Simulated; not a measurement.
# Energy of ZrO2 along a shift of atoms along one path

System: ZrO2 (Pc, 6 atoms in the cell).
Method: DFT PBEsol, scalar-relativistic, plane waves, PAW, PAW set soft_1, no spin polarisation.

The 5 runs differ only in the geometry, by a shift of atoms along one path in a fixed cell. The shift s is measured from run 3: O5 moves along the Cartesian direction (1.00, 0.00, 0.00), and Zr1, Zr2, O3, O4 and O6 with it in fixed proportion. The structure derives from an entry of the Crystallography Open Database.

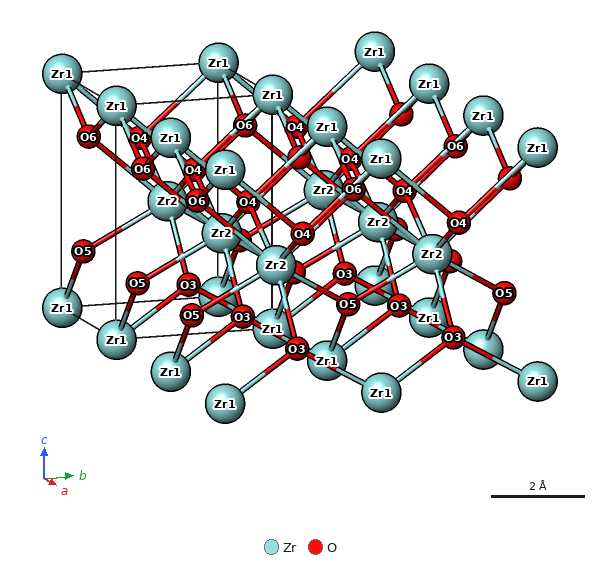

Figure 1. The structure of run 3 (ball-and-stick view of the cell of the calculation, repeated 3 × 2 × 1, seen slightly off an axis; atoms are numbered from 1 in the order of the input). An atom can appear more than once, as a periodic image.

### Input of run 3
```yaml
crystal:
  lattice:
    - [3.584447277, 0.0, 0.0]
    - [0.0, 3.584447277, 0.0]
    - [0.0, 0.0, 5.1787650256]
  atoms:
    - { symbol: Zr, position: [0.0118459725, 0.0014421283, 0.0] }
    - { symbol: Zr, position: [0.5118459725, 0.5014421283, 0.5] }
    - { symbol: O, position: [-0.0694109805, 0.4906261698, 0.2012337778] }
    - { symbol: O, position: [0.001867687, 0.5011511116, 0.7012337778] }
    - { symbol: O, position: [0.4305890195, -0.0093738302, 0.2987662222] }
    - { symbol: O, position: [0.501867687, 0.0011511116, 0.7987662222] }
basis:
  ecutwfc: 520.0
kpoints:
  mp_grid: { grid: [6, 6, 6] }
hamiltonian:
  xc: pbesol
  pseudopotentials: { kind: paw, paw: { folder: soft_1 } }
scf:
  occupations: { method: gaussian, width: 0.05 }
output:
  forces: true
  stress: true
  eigenvalues: true
```

Command:
```bash
dft run input.yaml --threads 2 --pin off --max-ram 4096MiB --backend cpu --events-out ev --progress --plain --runs-dir out
```

Lattice vectors (Å) and fractional positions of run 3:
```
   3.584447    0.000000    0.000000
   0.000000    3.584447    0.000000
   0.000000    0.000000    5.178765
Zr  0.011846  0.001442  0.000000
Zr  0.511846  0.501442  0.500000
O  -0.069411  0.490626  0.201234
O   0.001868  0.501151  0.701234
O   0.430589 -0.009374  0.298766
O   0.501868  0.001151  0.798766
```

Run 4 differs from it as follows:
```diff
-    - { symbol: Zr, position: [0.0118459725, 0.0014421283, 0.0] }
-    - { symbol: Zr, position: [0.5118459725, 0.5014421283, 0.5] }
-    - { symbol: O, position: [-0.0694109805, 0.4906261698, 0.2012337778] }
-    - { symbol: O, position: [0.001867687, 0.5011511116, 0.7012337778] }
-    - { symbol: O, position: [0.4305890195, -0.0093738302, 0.2987662222] }
-    - { symbol: O, position: [0.501867687, 0.0011511116, 0.7987662222] }
+    - { symbol: Zr, position: [0.0059229863, 0.0014421283, 0.0] }
+    - { symbol: Zr, position: [0.5059229863, 0.5014421283, 0.5] }
+    - { symbol: O, position: [-0.0347054902, 0.4906261698, 0.2012337778] }
+    - { symbol: O, position: [0.0009338435, 0.5011511116, 0.7012337778] }
+    - { symbol: O, position: [0.4652945098, -0.0093738302, 0.2987662222] }
+    - { symbol: O, position: [0.5009338435, 0.0011511116, 0.7987662222] }
```

### Results, with one run withheld

```csv
run,shift s of O5 (Å),"free energy per atom, from the lowest run given (meV)",pressure (GPa),gap on the mesh (eV),force along the path (eV/Å)
1,−0.3732,157.29,10.62,3.33,4.571
2,−0.1244,35.87,3.25,3.65,1.591
3,0.0000,12.33,1.41,3.95,0.745
4,0.1244,?,?,?,?
5,0.2488,0.00,0.16,4.04,0.000
```

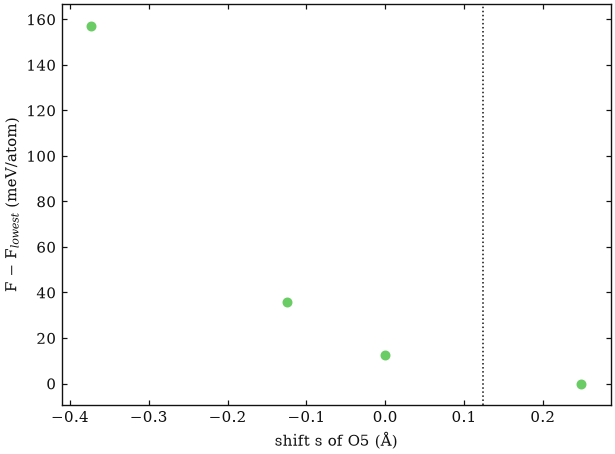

Figure 2. Free energy per atom of the runs given; the dotted line marks run 4.

Estimate the energy of run 4 from the others.

A quadratic polynomial in the coordinate, fitted to the 4 runs given, misses them by at most 3.81 meV per atom. With x = s + 0.0622, it reads F = 21.827 − 250.43 x + 587.44 x² (meV per atom). At run 4 it gives −4.45 meV per atom, and the run itself gives 2.46. The slope of the fit gives a force −dF/ds of 0.187 eV/Å along the path (summed over the atoms that move), and the printed forces give 0.259 eV/Å. The fit has its minimum at s = 0.1510 Å. The fit misses that run by 6.91 meV per atom. The gap on the mesh lies between 3.33 eV (run 1) and 4.13 eV (run 4); run 4 has 4.13 eV. These are gaps of this functional on this mesh, which can miss the band edges; they aren't the measured gap.

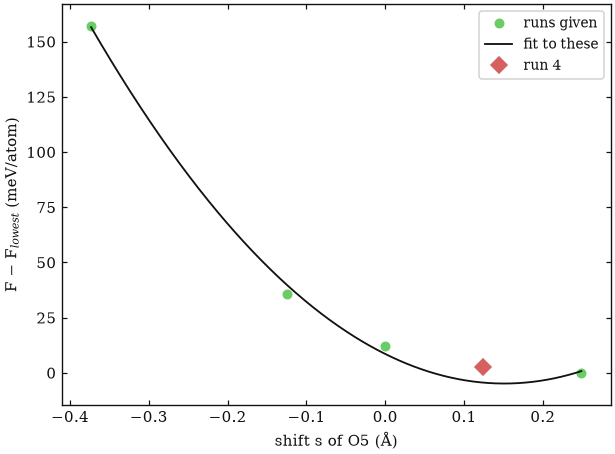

Figure 3. The fit and the withheld run.

### Output, shortened to warnings, some set-up lines, iterations and results (run 4)
```
Warning: [file] the record states the generating functional pbe (its physics header spells it `PBE`), which answers neither for hamiltonian.xc's functional nor for the pbesol family's — results may be inconsistent (PPs are generated against a specific XC)
Warning: [file] the record states the generating functional pbe (its physics header spells it `PBE`), which answers neither for hamiltonian.xc's functional nor for the pbesol family's — results may be inconsistent (PPs are generated against a specific XC)
Basis set: ecut = 520 eV, 1819 PW (Γ), exchange–correlation on 54×54×80 points (8 copies of the dense FFT grid, shifted against one another)
Symmetry: 2 space group operations
k-points: 80 of 216 (time reversal used)
Initial density: superposition of atomic densities (chi_scale 0.1, normalization cell, long waves kept (reshape's long-wave potential 0.00 eV rms))
[...]
SCF iter   1: F=—  HF=-10511.582974 eV  |F-HF|=—  |Δ(HF+E_count)|=         —  Δρ=5.39e-2  dr2=1.62e0  ethr=3.10e-3  ⟨swp⟩=5.7  Hψ=9961  notcnv=0
SCF iter   2: F=—  HF=-10511.474868 eV  |F-HF|=—  |Δ(HF+E_count)|=   1.08e-1  Δρ=3.19e-2  dr2=4.89e-1  ethr=3.10e-3  ⟨swp⟩=2.0  Hψ=3333  notcnv=0  defer=87
SCF iter   3: F=—  HF=-10511.460545 eV  |F-HF|=—  |Δ(HF+E_count)|=   1.43e-2  Δρ=1.48e-2  dr2=1.57e-1  ethr=1.02e-3  ⟨swp⟩=2.1  Hψ=3599  notcnv=0  defer=160
SCF iter   4: F=—  HF=-10511.431639 eV  |F-HF|=—  |Δ(HF+E_count)|=   2.89e-2  Δρ=3.05e-3  dr2=5.56e-3  ethr=3.26e-4  ⟨swp⟩=2.0  Hψ=3839  notcnv=0  defer=160
SCF iter   5: F=—  HF=-10511.434798 eV  |F-HF|=—  |Δ(HF+E_count)|=   3.16e-3  Δρ=6.27e-4  dr2=2.37e-4  ethr=1.16e-5  ⟨swp⟩=2.8  Hψ=3479  notcnv=0
SCF iter   6: F=—  HF=-10511.434963 eV  |F-HF|=—  |Δ(HF+E_count)|=   1.65e-4  Δρ=1.86e-4  dr2=1.89e-5  ethr=4.93e-7  ⟨swp⟩=2.0  Hψ=3453  notcnv=0
SCF iter   7: F=—  HF=-10511.435004 eV  |F-HF|=—  |Δ(HF+E_count)|=   4.06e-5  Δρ=1.59e-4  dr2=1.37e-5  ethr=3.94e-8  ⟨swp⟩=2.0  Hψ=3518  notcnv=0
SCF iter   8: F=-10511.435001 eV  HF=-10511.435001 eV  |F-HF|=1.44e-7  |Δ(HF+E_count)|=   2.54e-6  Δρ=1.46e-5  dr2=5.54e-8  ethr=2.08e-10  ⟨swp⟩=4.0  Hψ=10710  notcnv=0
SCF 1 converged in 8 iterations: F = -10511.435001 eV  dr2 = 5.54e-8
SCF converged after 8 iterations
Free energy (F): -10511.435001 eV
Harris-Foulkes:  -10511.435001 eV  (|F-HF|=1.44e-7)
Internal energy: -10511.435001 eV  (E = F + TS)
E sigma→0 (E₀):  -10511.435001 eV
Fermi energy:    13.242403 eV
--- Per-component energies (eV) ---
  E_band       = -139.168864
  E_kinetic    = 1309.890797
  E_local      = -2262.107060  (includes V_loc(G=0)·N_el)
  E_nonlocal   = 358.081883
  E_hartree    = 775.253686
  E_xc         = -594.143300
  E_vxc        = -732.993460  (∫ρ·V_xc dr)
  E_paw        = -6446.332690  (= ΣΔE_a)
  E_vpaw       = -362.549066  (= ΣTr[D̂ρ^β])
  E_aug_tail   = 0.000819  (compensation charges beyond the density's cutoff)
  E_ewald      = -3652.551729
  E_core_change = 0.472594  (= ΣΔE_core)
  E_smearing   = -0.000000  (= −TS)
  E_closure    = 0.000000  (closes the sum)
  Σ components = -10511.435001   (vs F -10511.435001, Δ=0.00e0)
--- Forces (eV/Å), atoms counted from 1 ---
  atom   1  Zr    -0.11165870    -0.31781197    -0.09554970
  atom   2  Zr    -0.11165870    -0.31781197     0.09554970
  atom   3  O      0.11030721     0.36148677    -0.09830617
  atom   4  O      0.00132647    -0.04367756     0.03808933
  atom   5  O      0.11030721     0.36148677     0.09830617
  atom   6  O      0.00132647    -0.04367756    -0.03808933
  max |Σ_I F_I| component: 5.01e-5 eV/Å
--- Stress (GPa, compression-positive) ---
        1.202490      -0.143099       0.000000
       -0.143099      -0.013460       0.000000
        0.000000       0.000000       0.175558
  P = ⅓ Tr σ = 0.4549 GPa (4.549 kbar)
```

The program warns: the PAW datasets were made with another functional.

Time and hardware: 5 timed runs behind this (PBEsol single point; inputs of 6 atoms) took 9.2 to 12 s of wall time each (median 11 s), on 2 threads of Arm Neoverse V1. The hosts were shared, so the times are rough. The program was a development build.
